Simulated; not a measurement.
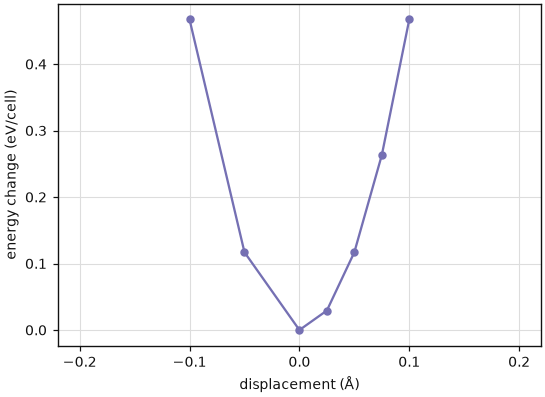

The plot gives the computed energy change against displacement for MoS₂, space group P-6m2 (No. 187).

Structure:
```
CELL_PARAMETERS angstrom
3.14073 0.00000 0.00000
-1.57036 2.71995 0.00000
0.00000 0.00000 28.01391
ATOMIC_POSITIONS crystal
Mo 0.66667 0.33333 0.00000
Mo 0.33333 0.66667 0.77553
Mo 0.33333 0.66667 0.22447
S 0.33333 0.66667 0.05566
S 0.66667 0.33333 0.83120
S 0.66667 0.33333 0.28008
S 0.33333 0.66667 0.94434
S 0.66667 0.33333 0.71992
S 0.66667 0.33333 0.16880
```

Computed with an electronic-structure code: all atoms of one element of a crystal moved along a line, all else fixed, by plane-wave density functional theory with PAW datasets, free energies less that of the undisturbed cell; scalar-relativistic. Level: PBEsol, no spin polarisation.

- wave cutoff: 420 eV
- k mesh: 12×12×1
- occupations: Gaussian
- smearing width: 0.05 eV
- k shift: (0, 0, 0) (mesh steps)
- start: relaxed
- moved element: S
- direction: (0, 0, −1) (Cartesian unit vector)

The points at displacement −0.15, −0.05, 0.1 and 0.2 follow from computed ones by symmetry.

The points at displacement −0.200 Å, −0.150 Å, 0.125 Å, 0.150 Å, 0.175 Å and 0.200 Å are left out of the plot. What values does the calculation give there?

| displacement (Å) | energy change (eV/cell) |
| --- | --- |
| −0.200 | 1.85 |
| −0.150 | 1.05 |
| 0.125 | 0.73 |
| 0.150 | 1.05 |
| 0.175 | 1.42 |
| 0.200 | 1.85 |

Timing: 9 of the runs behind this (PBEsol single point; inputs of 9 atoms) took 17 to 25 s of wall time each (median 20 s), on 2 threads of Intel Xeon at 2.5 GHz (Skylake/Cascade Lake). Launch command: `dft run input.yaml --threads 2 --pin off --max-ram 5120MiB --backend cpu --events-out ev --progress --plain --runs-dir out`. The hosts were shared, so the times are rough. The program was a development build.
